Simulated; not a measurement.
# Geometry relaxation, with input and output: SrAl2Si2

SrAl2Si2 (P-3m1, 5 atoms in the cell), computed with DFT, PBE, plane waves, PAW, no spin polarisation.

The structure derives from a Materials Project entry. Figures and captions count atoms from 1; the log counts them from 0 in places.

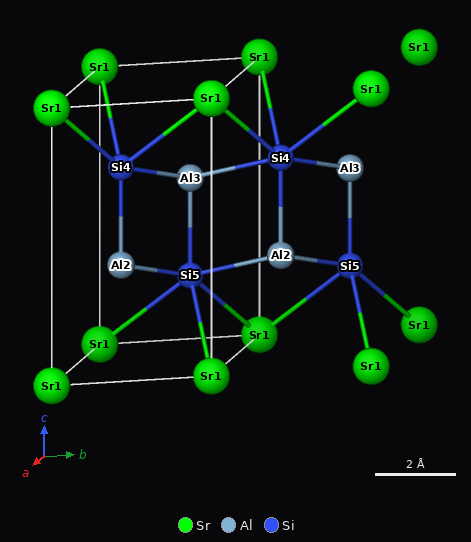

*The input geometry (ball-and-stick view of the cell of the calculation, repeated 1 × 2 × 1, seen slightly off an axis; atoms are numbered from 1 in the order of the input).*

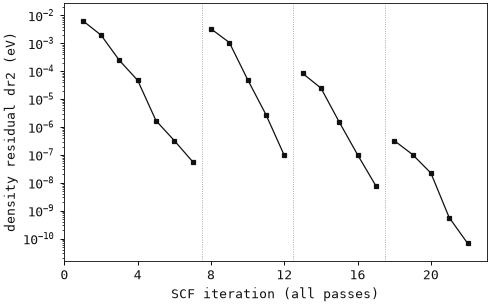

*Convergence of the self-consistent field: density residual dr2 against the SCF iteration. The dotted lines part the SCF passes of the relaxation: geometry steps, rejected trials and re-solves on a re-selected basis.*

The passes take 7, 5, 5 and 5 iterations.

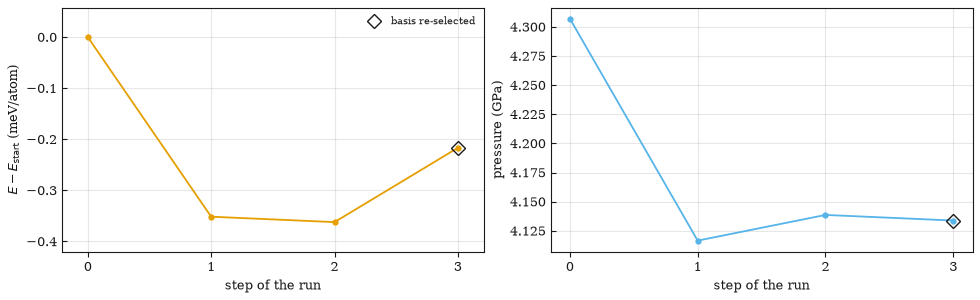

*Progress of the relaxation, step by step (the first geometry is step 0 here and step 1 in the log).*

Over 2 geometry steps the energy falls by 0.4 meV per atom. The largest force component goes from 0.12 to 0.002 eV/Å. The pressure goes from 4.31 to 4.13 GPa. The largest moves relative to the cell, 0.014 Å, are those of Si4 and Si5. Largest moves by element: Si 0.014 Å, Al 0.003 Å. Sr stays in place. Among the contacts that change: Sr1–Si4 3.111 → 3.102 Å, Al2–Si4 2.557 → 2.566 Å, Al2–Si5 2.495 → 2.500 Å. The space group stays P-3m1 (No. 164). A last SCF at the same geometry on a re-selected plane-wave basis shifts the energy by +0.1 meV per atom. (Atoms are counted from 1 in the order of the input.)

The input that produced these results follows, with the program's output.

### Input
```yaml
crystal:
  lattice:
    - [4.1374119829, 0.0, 0.0]
    - [-2.0687059915, 3.5831038831, 0.0]
    - [0.0, 0.0, 7.2633977193]
  atoms:
    - { symbol: Sr, position: [0.0, 0.0, 0.0] }
    - { symbol: Al, position: [0.6666666667, 0.3333333333, 0.3734391348] }
    - { symbol: Al, position: [0.3333333333, 0.6666666667, 0.6265608652] }
    - { symbol: Si, position: [0.6666666667, 0.3333333333, 0.7255181063] }
    - { symbol: Si, position: [0.3333333333, 0.6666666667, 0.2744818937] }
basis:
  ecutwfc: 240.0
kpoints:
  mp_grid: { grid: [12, 12, 6] }
hamiltonian:
  xc: pbe
scf:
  occupations: { method: fermi_dirac, width: 0.15 }
output:
  forces: true
  stress: true
  eigenvalues: true
relax:
  adjacent_minimum: "off"
  f_tol: 0.01
  max_steps: 30
  cell: { stress_tol: 0.1, fix: [volume] }
```

Command:
```bash
dft run input.yaml --threads 1 --pin off --max-ram 2560MiB --backend cpu --events-out ev --progress --plain --runs-dir out
```

### Log
```
Warning: basis.ecutwfc = 240 eV is below the records' recommended 420 eV, and the density's cutoff is lower with it unless basis.ecutrho_ratio is high enough to keep the records' density cutoff: compare with a run at a higher cutoff
Engine: dft, x86_64-unknown-linux-gnu
Pseudopotentials: kind: paw
Pseudopotential: Sr, paw, valence charge 10, recommended cutoff 420 eV (normal), Sr.paw
Pseudopotential: Al, paw, valence charge 3, recommended cutoff 420 eV (normal), Al.paw
Pseudopotential: Si, paw, valence charge 4, recommended cutoff 420 eV (normal), Si.paw
Functional definition: PBE
  parameter kappa = 0.804
  parameter beta = 0.06672455060314922
  exchange = pbe_x(kappa = kappa, mu = beta*pi^2/3)
  correlation = pbe_c(beta = beta)
Crystal: 5 atoms, lattice volume = 107.678 Å³
Basis set: ecut = 240 eV, 895 PW (Γ), exchange–correlation on 48×48×80 points (8 copies of the dense FFT grid, shifted against one another)
Bands: 17, of which v1, the nominal top of the filled ones, is band 12 counted from 1 (11 counted from 0)
Symmetry: 12 space group operations
Space group: P-3m1 (ITA 164), of the structure as read, at distance tolerance 4.8e-5 Å
k-points: 100 of 864
Non-local potential: Sr, projectors of the file, l = 0: 3, l = 1: 2, l = 2: 2
Non-local potential: Al, projectors of the file, l = 0: 2, l = 1: 2, l = 2: 1
Non-local potential: Si, projectors of the file, l = 0: 2, l = 1: 2, l = 2: 2
PAW form: soft (Blöchl's): semilocal exchange-correlation on the pseudo side does not see the compensation charge
PAW one-centre angular grid: Sr, 110 points (default); XC on 64 Gauss nodes
PAW one-centre angular grid: Al, 110 points (default); XC on 64 Gauss nodes
PAW one-centre angular grid: Si, 110 points (default); XC on 64 Gauss nodes
Initial density: superposition of atomic densities (neutral atoms: chi_scale 0, normalization atom), corrected by the library's trained network
Initial wavefunctions: pseudopotential atomic-orbital guess
Functional: x = pbe(κ = 0.804, μ = 0.2195149727645171), c = pbe(β = 0.06672455060314922)
SCF iter   1: F=—  HF=-5891.827479 eV  |F-HF|=—  |Δ(HF+E_count)|=         —  Δρ=3.17e-3  dr2=6.49e-3  ethr=1.77e-3  ⟨swp⟩=7.1  Hψ=10916  notcnv=0
preconditioner: auto → Kerker (q_TF=auto, 2.124 Å⁻¹)  [metal: Δε(μ)=0.084 eV  Ē_g=6.600 eV  σ=0.150 eV  W_gap=0.14  n_scr=22 (ndim 8)  ℏωp=14.3 eV  f_vac=0.000  D(μ)=0.76/eV (n_scr^D=2)]
SCF iter   2: F=—  HF=-5891.830055 eV  |F-HF|=—  |Δ(HF+E_count)|=   2.58e-3  Δρ=1.73e-3  dr2=1.97e-3  ethr=2.70e-5  ⟨swp⟩=2.0  Hψ=3435  notcnv=0
SCF iter   3: F=—  HF=-5891.831103 eV  |F-HF|=—  |Δ(HF+E_count)|=   1.05e-3  Δρ=3.60e-4  dr2=2.45e-4  ethr=8.20e-6  ⟨swp⟩=2.0  Hψ=2913  notcnv=0
SCF iter   4: F=—  HF=-5891.831109 eV  |F-HF|=—  |Δ(HF+E_count)|=   5.83e-6  Δρ=1.19e-4  dr2=4.69e-5  ethr=1.02e-6  ⟨swp⟩=2.0  Hψ=2878  notcnv=0
SCF iter   5: F=—  HF=-5891.830436 eV  |F-HF|=—  |Δ(HF+E_count)|=   6.72e-4  Δρ=2.64e-5  dr2=1.68e-6  ethr=1.96e-7  ⟨swp⟩=2.1  Hψ=2156  notcnv=0
SCF iter   6: F=—  HF=-5891.830437 eV  |F-HF|=—  |Δ(HF+E_count)|=   4.68e-7  Δρ=7.66e-6  dr2=3.25e-7  ethr=6.99e-9  ⟨swp⟩=2.7  Hψ=2877  notcnv=0
SCF iter   7: F=-5891.830437 eV  HF=-5891.830437 eV  |F-HF|=2.94e-8  |Δ(HF+E_count)|=   3.56e-8  Δρ=3.25e-6  dr2=5.70e-8  ethr=4.17e-10  ⟨swp⟩=5.2  Hψ=7531  notcnv=0
SCF 1 converged in 7 iterations: F = -5891.830437 eV  dr2 = 5.70e-8
  greatest PAW one-centre occupation: 0.986 electrons in one spin orbital (limit 2), on the Sr atom at site 0 (counted from 0), in its partial waves of l = 0
relax step   1: F+E_penalty+E_count = -5891.83043686 eV  Δ(F+E_penalty+E_count) = +0.000e0 eV  max|allowed force component| = 1.182e-1 eV/Å  Δτ_max = 0.0000 Å  P = +4.307 GPa  Ω = 107.678 Å³  fix = [volume]  reactions: volume +4.307 GPa  (7 SCF iters, dr2 threshold 1.00e-7 eV, accepted)
Initial density: handed on by an earlier stage of this run
Initial wavefunctions: those handed on with the density
iter 1 solved again at ethr=1.42e-5 eV; its pass at ethr=3.10e-3 eV (dr2=3.42e-3 eV) is discarded
SCF iter   1: F=—  HF=-5891.833385 eV  |F-HF|=—  |Δ(HF+E_count)|=         —  Δρ=6.76e-4  dr2=3.30e-3  ethr=1.42e-5  ⟨swp⟩=2.0  Hψ=11121  notcnv=0
preconditioner: auto → Kerker (q_TF=auto, 2.124 Å⁻¹)  [metal: Δε(μ)=0.056 eV  Ē_g=6.583 eV  σ=0.150 eV  W_gap=0.09  n_scr=22 (ndim 8)  ℏωp=14.3 eV  f_vac=0.000  D(μ)=0.74/eV (n_scr^D=2)]
SCF iter   2: F=—  HF=-5891.833017 eV  |F-HF|=—  |Δ(HF+E_count)|=   3.68e-4  Δρ=3.75e-4  dr2=1.07e-3  ethr=1.37e-5  ⟨swp⟩=1.0  Hψ=1700  notcnv=0
SCF iter   3: F=—  HF=-5891.832810 eV  |F-HF|=—  |Δ(HF+E_count)|=   2.07e-4  Δρ=7.89e-5  dr2=5.00e-5  ethr=4.47e-6  ⟨swp⟩=1.9  Hψ=1956  notcnv=0
SCF iter   4: F=—  HF=-5891.832196 eV  |F-HF|=—  |Δ(HF+E_count)|=   6.14e-4  Δρ=3.29e-5  dr2=2.77e-6  ethr=2.08e-7  ⟨swp⟩=2.0  Hψ=2058  notcnv=0
SCF iter   5: F=-5891.832195 eV  HF=-5891.832195 eV  |F-HF|=8.85e-9  |Δ(HF+E_count)|=   3.58e-7  Δρ=6.54e-6  dr2=9.57e-8  ethr=2.08e-9  ⟨swp⟩=6.5  Hψ=8397  notcnv=0
SCF 2 converged in 5 iterations: F = -5891.832195 eV  dr2 = 9.57e-8
relax step   2: F+E_penalty+E_count = -5891.83219525 eV  Δ(F+E_penalty+E_count) = -1.758e-3 eV  max|allowed force component| = 1.505e-2 eV/Å  Δτ_max = 0.0152 Å  P = +4.117 GPa  Ω = 107.678 Å³  energy of the carried Pulay correction = -8.955e-16 eV  fix = [volume]  reactions: volume +4.117 GPa  (5 SCF iters, dr2 threshold 5.00e-7 eV, accepted)
iter 1 solved again at ethr=3.64e-7 eV; its pass at ethr=3.10e-3 eV (dr2=8.74e-5 eV) is discarded
SCF iter   1: F=—  HF=-5891.832860 eV  |F-HF|=—  |Δ(HF+E_count)|=         —  Δρ=1.13e-4  dr2=8.36e-5  ethr=3.64e-7  ⟨swp⟩=2.0  Hψ=10935  notcnv=0
preconditioner: auto → Kerker (q_TF=auto, 2.124 Å⁻¹)  [metal: Δε(μ)=0.074 eV  Ē_g=6.592 eV  σ=0.150 eV  W_gap=0.12  n_scr=22 (ndim 8)  ℏωp=14.3 eV  f_vac=0.000  D(μ)=0.74/eV (n_scr^D=2)]
SCF iter   2: F=—  HF=-5891.832251 eV  |F-HF|=—  |Δ(HF+E_count)|=   6.09e-4  Δρ=6.19e-5  dr2=2.49e-5  ethr=3.48e-7  ⟨swp⟩=1.1  Hψ=1756  notcnv=0
SCF iter   3: F=—  HF=-5891.832248 eV  |F-HF|=—  |Δ(HF+E_count)|=   2.78e-6  Δρ=1.51e-5  dr2=1.50e-6  ethr=1.04e-7  ⟨swp⟩=1.7  Hψ=1894  notcnv=0
SCF iter   4: F=—  HF=-5891.832248 eV  |F-HF|=—  |Δ(HF+E_count)|=   1.34e-7  Δρ=4.78e-6  dr2=1.01e-7  ethr=6.24e-9  ⟨swp⟩=1.6  Hψ=1902  notcnv=0
SCF iter   5: F=-5891.832248 eV  HF=-5891.832248 eV  |F-HF|=2.05e-9  |Δ(HF+E_count)|=   2.54e-8  Δρ=2.07e-6  dr2=7.77e-9  ethr=5.90e-11  ⟨swp⟩=5.2  Hψ=6550  notcnv=0
SCF 3 converged in 5 iterations: F = -5891.832248 eV  dr2 = 7.77e-9
relax step   3: F+E_penalty+E_count = -5891.83224783 eV  Δ(F+E_penalty+E_count) = -5.258e-5 eV  max|allowed force component| = 2.650e-3 eV/Å  Δτ_max = 0.0018 Å  P = +4.139 GPa  Ω = 107.678 Å³  energy of the carried Pulay correction = -8.955e-16 eV  fix = [volume]  reactions: volume +4.139 GPa  (5 SCF iters, dr2 threshold 1.41e-8 eV, accepted)
Initial wavefunctions: pseudopotential atomic-orbital guess (no wavefunctions were taken with the density)
iter 1 solved again at ethr=3.79e-6 eV; its pass at ethr=3.10e-3 eV (dr2=9.09e-4 eV) is discarded
SCF iter   1: F=—  HF=-5891.832114 eV  |F-HF|=—  |Δ(HF+E_count)|=         —  Δρ=3.28e-5  dr2=3.26e-7  ethr=3.79e-6  ⟨swp⟩=2.5  Hψ=14847  notcnv=0
eigensolver tolerance schedule: the retry pair's looser diagonalisation over-reported the residual by 2789.74 of it (diagonalisation noise at an unbounded share of the residual, at the tolerance the schedule requests for it); recorded, not acted on — ethr = c·dr2/N_el stays at c = 1.0e-1
preconditioner: auto → Kerker (q_TF=auto, 2.124 Å⁻¹)  [metal: Δε(μ)=0.072 eV  Ē_g=6.590 eV  σ=0.150 eV  W_gap=0.12  n_scr=22 (ndim 8)  ℏωp=14.3 eV  f_vac=0.000  D(μ)=0.74/eV (n_scr^D=2)]
SCF iter   2: F=—  HF=-5891.831521 eV  |F-HF|=—  |Δ(HF+E_count)|=   5.93e-4  Δρ=1.74e-5  dr2=1.03e-7  ethr=1.36e-9  ⟨swp⟩=3.4  Hψ=4281  notcnv=0
SCF iter   3: F=—  HF=-5891.831521 eV  |F-HF|=—  |Δ(HF+E_count)|=   1.52e-7  Δρ=7.50e-6  dr2=2.24e-8  ethr=4.30e-10  ⟨swp⟩=1.4  Hψ=2134  notcnv=0
SCF iter   4: F=—  HF=-5891.831521 eV  |F-HF|=—  |Δ(HF+E_count)|=   3.23e-8  Δρ=5.57e-7  dr2=5.66e-10  ethr=9.33e-11  ⟨swp⟩=2.7  Hψ=3005  notcnv=0
SCF iter   5: F=-5891.831521 eV  HF=-5891.831521 eV  |F-HF|=0.00e0  |Δ(HF+E_count)|=  1.55e-11  Δρ=1.95e-7  dr2=6.84e-11  ethr=1.00e-12  ⟨swp⟩=4.5  Hψ=6322  notcnv=0
SCF 4 converged in 5 iterations: F = -5891.831521 eV  dr2 = 6.84e-11
relax step   4: F+E_penalty+E_count = -5891.83152104 eV  Δ(F+E_penalty+E_count) = +7.268e-4 eV  max|allowed force component| = 1.998e-3 eV/Å  Δτ_max = 0.0000 Å  P = +4.134 GPa  Ω = 107.678 Å³  fix = [volume]  reactions: volume +4.134 GPa  stress off target by 4.50e-2 GPa on what of the cell is left free  SCF on the basis re-selected at this cell (its energy is not comparable with the rows above)  (5 SCF iters)
basis re-selected at this cell: Δ(F+E_penalty+E_count) = +7.268e-4 eV, ΔP = -0.005 GPa vs the last step (what re-selecting the basis moved, of the pressure what is left beyond the Pulay correction that the steps carried, after the strain that the cell walked since its last selection, with what the two solves' SCF thresholds leave and, on support functions, any second-order correction that the steps lacked; it is no measure of the basis error at this ecutwfc). This SCF's stress stands 4.50e-2 GPa from its target on what of the cell is left free (relax.cell.stress_tol is 1.00e-1 GPa) and its largest allowed force component is 2.00e-3 eV/Å (relax.f_tol is 1.00e-2 eV/Å): within both
SCF converged after 5 iterations
Free energy (F): -5891.831521 eV
Harris-Foulkes:  -5891.831521 eV  (|F-HF|=0.00e0)
Internal energy: -5891.771825 eV  (E = F + TS)
E sigma→0 (E₀):  -5891.801673 eV
Entropy (-TS):   -0.059696 eV (-11.939 meV/atom)
Fermi energy:    7.356381 eV
--- Per-component energies (eV) ---
  E_band       = -63.272105
  E_kinetic    = 372.487131
  E_local      = -763.758763  (includes V_loc(G=0)·N_el)
  E_nonlocal   = 275.410093
  E_hartree    = 209.985714
  E_xc         = -363.877394
  E_vxc        = -314.496316  (∫ρ·V_xc dr)
  E_paw        = -4655.132903  (= ΣΔE_a)
  E_vpaw       = -52.885781  (= ΣTr[D̂ρ^β])
  E_aug_tail   = 0.000092  (compensation charges beyond the density's cutoff)
  E_ewald      = -966.885794
  E_smearing   = -0.059696  (= −TS)
  E_closure    = 0.000000  (closes the sum)
  Σ components = -5891.831521   (vs F -5891.831521, Δ=0.00e0)
--- Forces (eV/Å), atoms counted from 1 ---
  atom   1  Sr     0.00000000     0.00000000     0.00000000
  atom   2  Al     0.00000000     0.00000000     0.00199813
  atom   3  Al    -0.00000000     0.00000000    -0.00199813
  atom   4  Si     0.00000000    -0.00000000    -0.00139938
  atom   5  Si    -0.00000000     0.00000000     0.00139938
  max |Σ_I F_I| component: 2.78e-17 eV/Å
--- Stress (GPa, compression-positive) ---
        4.156267      -0.000000       0.000000
       -0.000000       4.156267       0.000000
       -0.000000       0.000000       4.088824
  P = ⅓ Tr σ = 4.1338 GPa (41.338 kbar)
--- Band table (eV; the first three rows and the last of 100) ---
  k-point 0: bands = ["-27.6574", "-9.8425", "-9.6316", "-9.6316", "-3.1683", "-0.8217", "2.4561", "6.0253", "6.0253", "7.2954", "7.6228", "7.6228", "8.3124", "8.5971", "9.6712", "9.6712", "10.0870"]
  k-point 1: bands = ["-27.6579", "-9.8451", "-9.6321", "-9.6321", "-3.1148", "-0.9837", "2.7375", "6.0701", "6.0701", "6.8195", "7.4538", "7.4538", "7.8873", "9.2816", "9.6157", "9.6157", "10.1424"]
  k-point 2: bands = ["-27.6574", "-9.8458", "-9.6314", "-9.6314", "-2.9898", "-1.2903", "3.4188", "5.8191", "6.1940", "6.1940", "7.1430", "7.1430", "7.8293", "9.3995", "9.3995", "9.5975", "10.7552"]
  k-point 99: bands = ["-27.6395", "-9.8244", "-9.8244", "-9.7593", "-0.6020", "-0.6020", "2.2425", "2.2425", "3.3126", "4.4781", "5.5692", "5.5692", "8.8803", "8.8803", "10.6246", "11.7491", "12.3067"]
--- Relaxed structure (3 steps of the walk, 3 accepted, 1 SCFs on fresh bases) ---
  F+E_penalty+E_count = -5891.83152104 eV   max|allowed force component| = 1.998e-3 eV/Å   (the final SCF, on the basis selected at the relaxed cell)
  cell:  # Å, volume = 107.6783 Å³
    - [4.1431270528889135, 2.8907439674226637e-11, -1.0560423272918588e-19]
    - [-2.0715635264694914, 3.588053278893899, -1.056042327317349e-19]
    - [-1.8539259477083476e-19, -3.2110939350045523e-19, 7.243373136114239]
  atoms:
    - { symbol: Sr, position: [-1.1329428519459905e-34, -2.642724260454502e-35, 1.0747388403574776e-19] }
    - { symbol: Al, position: [0.6666666666666666, 0.3333333333333333, 0.37307640709451056] }
    - { symbol: Al, position: [0.33333333333333337, 0.6666666666666667, 0.6269235929054894] }
    - { symbol: Si, position: [0.6666666666666666, 0.3333333333333333, 0.7273954207986749] }
    - { symbol: Si, position: [0.33333333333333337, 0.6666666666666667, 0.2726045792013252] }
```

### Trajectory as extended XYZ (Å, eV, eV/Å), 4 frames, from step=1 to step=4
```
5
Lattice="4.1374 0.0000 0.0000 -2.0687 3.5831 0.0000 0.0000 0.0000 7.2634" Properties=species:S:1:pos:R:3:forces:R:3 step=1 energy=-5891.83044 pressure_GPa=4.31
Sr    0.0000    0.0000    0.0000    0.0000   0.0000   0.0000
Al    2.0687    1.1944    2.7124    0.0000   0.0000  -0.0151
Al    0.0000    2.3887    4.5510    0.0000   0.0000   0.0151
Si    2.0687    1.1944    5.2697    0.0000   0.0000   0.1182
Si    0.0000    2.3887    1.9937    0.0000   0.0000  -0.1182
5
Lattice="4.1445 0.0000 0.0000 -2.0722 3.5892 0.0000 0.0000 0.0000 7.2386" Properties=species:S:1:pos:R:3:forces:R:3 step=2 energy=-5891.83219 pressure_GPa=4.12
Sr    0.0000    0.0000    0.0000    0.0000   0.0000   0.0000
Al    2.0722    1.1964    2.6987    0.0000   0.0000   0.0117
Al    0.0000    2.3928    4.5398    0.0000   0.0000  -0.0117
Si    2.0722    1.1964    5.2669    0.0000   0.0000  -0.0150
Si    0.0000    2.3928    1.9717    0.0000   0.0000   0.0150
5
Lattice="4.1431 0.0000 0.0000 -2.0716 3.5881 0.0000 0.0000 0.0000 7.2434" Properties=species:S:1:pos:R:3:forces:R:3 step=3 energy=-5891.83225 pressure_GPa=4.14
Sr    0.0000    0.0000    0.0000    0.0000   0.0000   0.0000
Al    2.0716    1.1960    2.7023    0.0000   0.0000   0.0027
Al    0.0000    2.3920    4.5410    0.0000   0.0000  -0.0027
Si    2.0716    1.1960    5.2688    0.0000   0.0000  -0.0010
Si    0.0000    2.3920    1.9746    0.0000   0.0000   0.0010
5
Lattice="4.1431 0.0000 0.0000 -2.0716 3.5881 0.0000 0.0000 0.0000 7.2434" Properties=species:S:1:pos:R:3:forces:R:3 step=4 energy=-5891.83152 pressure_GPa=4.13
Sr    0.0000    0.0000    0.0000    0.0000   0.0000   0.0000
Al    2.0716    1.1960    2.7023    0.0000   0.0000   0.0020
Al    0.0000    2.3920    4.5410    0.0000   0.0000  -0.0020
Si    2.0716    1.1960    5.2688    0.0000   0.0000  -0.0014
Si    0.0000    2.3920    1.9746    0.0000   0.0000   0.0014
```

### Summary

```json
{"quantity": "outcome", "value": "converged"}
{"quantity": "space group (tolerance 0.01 Å)", "value": "P-3m1 (164)"}
{"quantity": "electrons treated", "value": "24"}
{"quantity": "free energy", "value": "−5891.8315 eV"}
{"quantity": "Fermi energy", "value": "7.356 eV"}
{"quantity": "gap on the k-point mesh", "value": "none (metallic)"}
{"quantity": "pressure", "value": "4.13 GPa"}
{"quantity": "final volume", "value": "107.68 Å³"}
{"quantity": "largest force (length of the vector) at the end", "value": "0.002 eV/Å"}
{"quantity": "final cell", "value": "a = 4.143 Å, b = 4.143 Å, c = 7.243 Å, α = 90.00°, β = 90.00°, γ = 120.00°"}
{"quantity": "hardware", "value": "1 thread of Intel Xeon @ 2.50GHz (Skylake/Cascade Lake), 189 GiB of memory available, shared host"}
{"quantity": "wall time", "value": "53 s"}
{"quantity": "peak memory", "value": "0.4 GiB"}
```

### Remarks

Settings chosen away from the usual ones: volume x 0.94, shape and atoms relaxed. These settings are looser than, or depart from, a standard set-up, so the numbers are not reference values for this system. Results for this metal are sensitive to the k-point mesh. Warnings of the run: the cutoff is below the recommended one.
